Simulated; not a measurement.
System: a slab cut from GePt (slab content Ge₁₂Pt₁₂), space group Pnma (No. 62).

Structure:
```yaml
crystal:
  lattice:
    - [5.74060, 0.00000, 0.00000]
    - [0.00000, 3.70030, 0.00000]
    - [0.00000, 0.00000, 6.09240]
  atoms:
    - { symbol: Ge, position: [0.81516, 0.75000, 0.58802] }
    - { symbol: Ge, position: [0.18484, 0.25000, 0.41198] }
    - { symbol: Ge, position: [0.68484, 0.25000, 0.08802] }
    - { symbol: Ge, position: [0.31516, 0.75000, 0.91198] }
    - { symbol: Pt, position: [0.99924, 0.75000, 0.19116] }
    - { symbol: Pt, position: [0.00076, 0.25000, 0.80884] }
    - { symbol: Pt, position: [0.50076, 0.25000, 0.69116] }
    - { symbol: Pt, position: [0.49924, 0.75000, 0.30884] }
```

Input of one of the runs behind the figure:
```
crystal:
  lattice:
    - [5.7406004735, 0.0, 0.0]
    - [0.0, 6.0924386399, 0.0]
    - [0.0, 0.0, 24.2508400148]
  atoms:
    - { symbol: Ge, position: [0.1848405754, 0.588022889, 0.3092676376] }
    - { symbol: Ge, position: [0.6848405754, 0.911977111, 0.3092676376] }
    - { symbol: Pt, position: [0.0007565297, 0.1911593649, 0.3092676376] }
    - { symbol: Pt, position: [0.5007565297, 0.3088406351, 0.3092676376] }
    - { symbol: Ge, position: [0.8151594246, 0.411977111, 0.3855605825] }
    - { symbol: Ge, position: [0.3151594246, 0.088022889, 0.3855605825] }
    - { symbol: Pt, position: [0.9992434703, 0.8088406351, 0.3855605825] }
    - { symbol: Pt, position: [0.4992434703, 0.6911593649, 0.3855605825] }
    - { symbol: Ge, position: [0.1848405754, 0.588022889, 0.4618535275] }
    - { symbol: Ge, position: [0.6848405754, 0.911977111, 0.4618535275] }
    - { symbol: Pt, position: [0.0007565297, 0.1911593649, 0.4618535275] }
    - { symbol: Pt, position: [0.5007565297, 0.3088406351, 0.4618535275] }
    - { symbol: Ge, position: [0.8151594246, 0.411977111, 0.5381464725] }
    - { symbol: Ge, position: [0.3151594246, 0.088022889, 0.5381464725] }
    - { symbol: Pt, position: [0.9992434703, 0.8088406351, 0.5381464725] }
    - { symbol: Pt, position: [0.4992434703, 0.6911593649, 0.5381464725] }
    - { symbol: Ge, position: [0.1848405754, 0.588022889, 0.6144394175] }
    - { symbol: Ge, position: [0.6848405754, 0.911977111, 0.6144394175] }
    - { symbol: Pt, position: [0.0007565297, 0.1911593649, 0.6144394175] }
    - { symbol: Pt, position: [0.5007565297, 0.3088406351, 0.6144394175] }
    - { symbol: Ge, position: [0.8151594246, 0.411977111, 0.6907323624] }
    - { symbol: Ge, position: [0.3151594246, 0.088022889, 0.6907323624] }
    - { symbol: Pt, position: [0.9992434703, 0.8088406351, 0.6907323624] }
    - { symbol: Pt, position: [0.4992434703, 0.6911593649, 0.6907323624] }
basis:
  ecutwfc: 420
kpoints:
  mp_grid: { grid: [6, 6, 1] }
hamiltonian:
  xc: pbesol
scf:
  occupations: { method: gaussian, width: 0.1 }
output:
  forces: true
  eigenvalues: true
  write_density: true
  write_potential: true
  elf: true
  volumetric_format: npy
relax:
  adjacent_minimum: "off"
  f_tol: 0.02
  max_steps: 60
efield:
  axis: 3
  dipole_correction: true
  ramp_width: 0.04
```

Launched with:
```bash
dft run input.yaml --threads 4 --pin off --max-ram 10240MiB --backend cpu --events-out ev --progress --plain --runs-dir out
```

Method: spacing and rumpling of the atomic planes of a slab cut from the relaxed bulk cell along the Miller plane (conventional indices), bottom to top, after all atoms relax, plane waves with PAW datasets, Γ-centred k mesh. Level: PBEsol, no spin polarisation.

- space group in which the indices count: 62
- Miller index h: 0
- Miller index k: 1
- Miller index l: 0
- top plane: GePt
- bottom plane: GePt
- planes: 6
- surface cell: (1, 1)
- slab thickness as cut: 9.25 Å
- vacuum: 15 Å
- surface area: 34.97 Å²
- surface a: 5.741 Å
- surface b: 6.092 Å
- surface angle: 90 °
- slab atoms: 24
- wave cutoff: 420 eV
- k mesh: 6×6×1
- occupations: Gaussian
- smearing width: 0.1 eV
- boundary: dipole corrected

What does the calculation give for the spacing change of each pair of planes? The cases: 1–2; 2–3; 3–4; 4–5; 5–6.

The least value, −0.082 Å, is that of 1–2 and 5–6, and the largest, −0.002 Å, that of 3–4.

```
pair of planes  spacing change (Å)  spacing to next (Å)
           1–2              -0.082                1.768
           2–3              -0.004                1.846
           3–4              -0.002                1.849
           4–5              -0.004                1.846
           5–6              -0.082                1.768
```

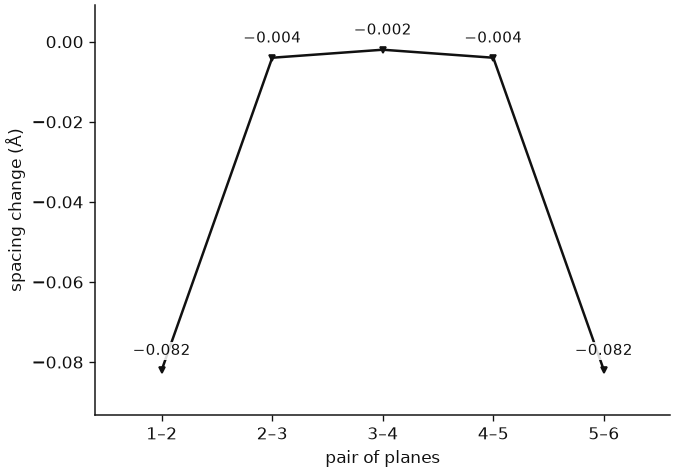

Limits of the calculation: xc potential rough in thin density.

Wall times: PBEsol cell relaxation (8 atoms), 95 s; PBEsol single point (2 runs, 8 to 24 atoms), 11 s to 3.6 min each; PBEsol relaxation (24 atoms), 16 min. They ran on 4 threads of various Arm Neoverse and Intel Xeon processors. The times give a sense of scale, and aren't a controlled comparison. The hosts were shared, so the times are rough. The program was a development build.
